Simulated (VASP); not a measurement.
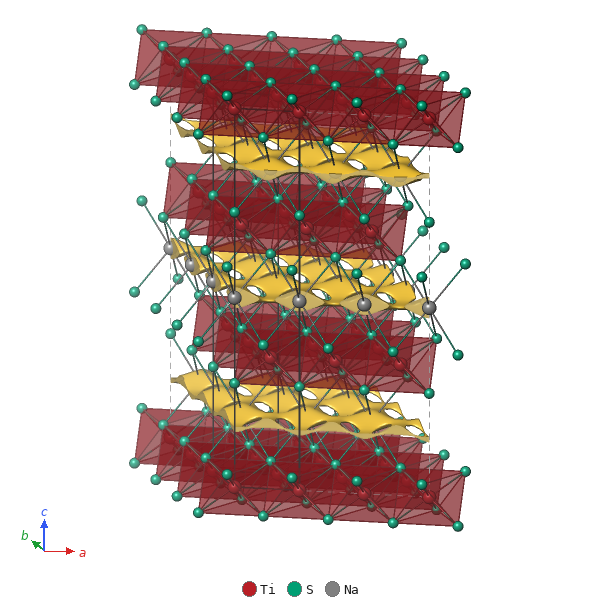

Bond-valence mismatch map for Na+ in NaTiS$_{2}$ (R-3m, No. 166): the yellow surface encloses the points where |V − 1| < 0.5 v.u. (3×3×1 cells, view slightly off an axis). Pale faces close the region where the drawn box cuts it.

At each point the valence sum V of a Na+ ion is computed from the anions within 5 Å (s = exp((R0 − d)/b), R0 fitted to published crystal structures with b = 0.37 Å; R0: Na+–S 2.286 Å). Points too close to the other cations are excluded (2.4 Å from Ti). The other Na+ ions are ignored. This is an empirical screen for pathways, not an energy calculation.

Origin of the cell: an entry of the Crystallography Open Database, as set up for an electronic-structure calculation.

```cif
data_structure
_symmetry_space_group_name_H-M 'R-3m:H'
_symmetry_Int_Tables_number 166
_cell_length_a 3.4690
_cell_length_b 3.4690
_cell_length_c 20.5800
_cell_angle_alpha 90.000
_cell_angle_beta 90.000
_cell_angle_gamma 120.000
_cell_volume 214.48
loop_
_atom_site_label
_atom_site_type_symbol
_atom_site_symmetry_multiplicity
_atom_site_Wyckoff_symbol
_atom_site_fract_x
_atom_site_fract_y
_atom_site_fract_z
_atom_site_occupancy
Ti1 Ti 3 a 0.00000 0.00000 0.00000 1
S1 S 6 c 0.66667 0.33333 0.05933 1
Na1 Na 3 b 0.33333 0.66667 0.16667 1
```

**How are the low-mismatch regions connected (counting the regions that come within 0.6 Å of a Na site)?**

The regions form a two-dimensional network in layers parallel to (001).

**At which mismatch do paths open?**

From a mismatch of about 0.40 v.u. the regions form a two-dimensional network in layers parallel to (001). No third dimension opens below 0.7 v.u. These are grid estimates, good to about 0.1 v.u.

**What is the valence sum at the Na sites themselves?**

0.93 v.u., against the formal 1.

Cost: the PBE single point behind this (4 atoms in its input) needed 7.6 min (wall time) on one MPI rank of Intel Xeon Platinum 8488C (Sapphire Rapids). Launch command: `mpirun -np 1 vasp_std > vasp.out`. The host was shared with other jobs.
